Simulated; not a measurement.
**Geometry relaxation, with input and output: Cd₈SiH₂S₈Cl₂ (part 6 of 6)**

Cd₈SiH₂S₈Cl₂ (slab, 21 atoms in the cell); DFT PBE+D3(BJ), scalar-relativistic, plane waves, PAW, no spin polarisation; cutoff 420 eV, 2×3×1 k-mesh, Gaussian smearing of 0.05 eV. The structure derives from an entry of the Crystallography Open Database. The input holds or restrains some coordinates. It belongs to a series of runs on one base structure; here: 1 SiH2Cl2 a cell, donor, over a hollow Cd-Cd-S site.

Geometry of the input (Å; fractional positions):
```
8.2751  0.0000  0.0000
0.0000  5.8514  0.0000
0.0000  0.0000  27.1085
Cd 0.2500  0.5000  0.2951
Cd 0.7500  0.5000  0.2951
S  0.5000  0.2500  0.2951
S  0.0000  0.2500  0.2951
Cd 0.5000  0.0000  0.3714
Cd 0.0000  0.0000  0.3714
S  0.7500  0.7500  0.3714
S  0.2500  0.7500  0.3714
Cd 0.7500  0.5048  0.4510
Cd 0.2500  0.5048  0.4510
S  0.0000  0.2536  0.4480
S  0.5000  0.2536  0.4480
Cd 0.0000  -0.0635  0.5089
Cd 0.5000  -0.0635  0.5089
S  0.2500  0.7294  0.5306
S  0.7500  0.7294  0.5306
Cl 0.7500  0.2008  0.5623
Si 0.7377  0.2123  0.6394
Cl 0.9323  0.0305  0.6694
H  0.7450  0.4514  0.6560
H  0.5850  0.1090  0.6560
```

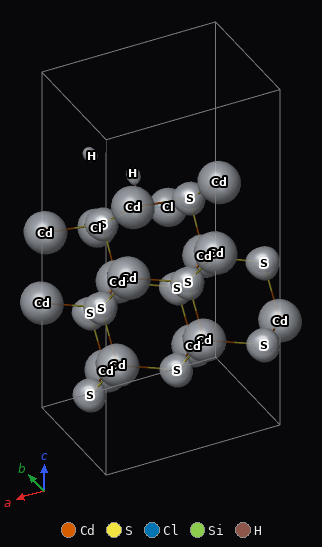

**Figure 1.** Isosurface of the valence electron density at 1 e/Å³ (grey), seen at an oblique angle. Sticks mark near contacts. At this value the density breaks into separate islands; it holds about 65 % of the electrons treated as valence (semicore included). It is pinched off along the Si–H (1.48 Å), Si–Cl (2.06 Å), Cd–S (2.47 Å) and Cd–Cl (3.11 Å) contacts. On the grid the lowest density along these lines, outside the cores, is 0.71 e/Å³ (Si–H, 1.48 Å), 0.6 e/Å³ (Si–Cl, 2.06 Å), 0.47 e/Å³ (Cd–S, 2.47 Å) and 0.11 e/Å³ (Cd–Cl, 3.11 Å).

The PBE+D3(BJ) relaxation behind this (21 atoms in its input) took 10 min of wall time on 4 threads of Intel Xeon Platinum 8488C (Sapphire Rapids), with a peak memory of 3.1 GiB. Launch command: `dft run input.yaml --threads 4 --pin off --max-ram 12288MiB --backend cpu --events-out ev --progress --plain --runs-dir out`. The host was shared, so the time is rough. The program was a development build.
